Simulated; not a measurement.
Input file:

```
crystal:
  lattice:
    - [3.2045998594, 0.0, 0.0]
    - [-1.6022999297, 2.7752648871, 0.0]
    - [0.0, 0.0, 17.0628366442]
  atoms:
    - { symbol: W, position: [0.0, 0.0, 0.0] }
    - { symbol: S, position: [0.3333333333, 0.6666666667, 0.09200051] }
    - { symbol: S, position: [0.3333333333, 0.6666666667, 0.90799949] }
hamiltonian:
  xc: pbesol
  pseudopotentials: { kind: paw }
kpoints:
  mp_grid: { grid: [10, 10, 2] }
scf:
  occupations: { method: fermi_dirac, width: 0.05 }
output:
  forces: true
  stress: true
  eigenvalues: true
  write_density: true
  write_potential: true
  elf: true
  volumetric_format: npy
```

Command:

```sh
dft run input.yaml --threads 2 --pin off --max-ram 5632MiB --backend cpu --events-out ev --progress --plain --runs-dir out
```

Below, planes, directions and counts refer to the conventional cell (a = 3.20 Å, b = 3.20 Å, c = 17.06 Å, α = 90.00°, β = 90.00°, γ = 120.00°).

Space group P-6m2; a cell that goes back to a database of computed crystals (as listed there, or changed since), not necessarily the ambient phase; not relaxed (largest force 0.5 eV/Å); computed pressure about −2 GPa in this cell.

The calculation used an electronic-structure code, Kohn-Sham DFT of a periodic cell, PBEsol, built-in PAW.

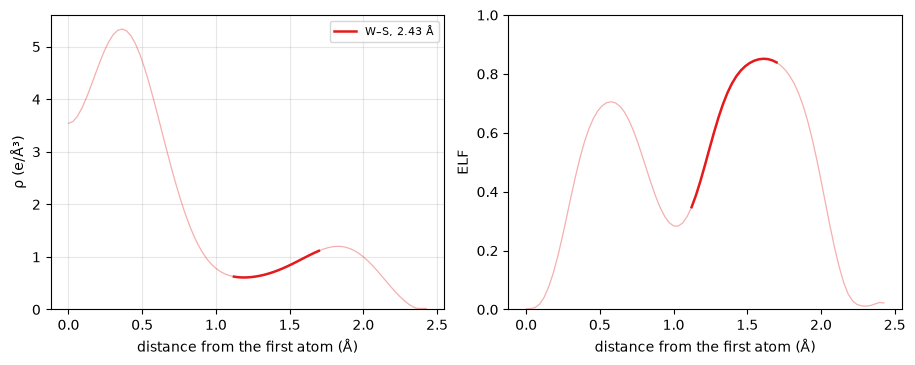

WS₂. Valence electron density and ELF along straight lines between neighbouring atoms. Thin, pale parts lie inside the atomic spheres.

Core electrons are frozen (PAW), and the valence fields are smoothed inside the atomic spheres.

What can be read from the curves?

Answer. W–S (2.43 Å): the density is about 0.61 e/Å³ at the midpoint; the ELF peaks at about 0.85 in the valence shell of S, 0.8 Å from its nucleus, and is about 0.50 at the midpoint.
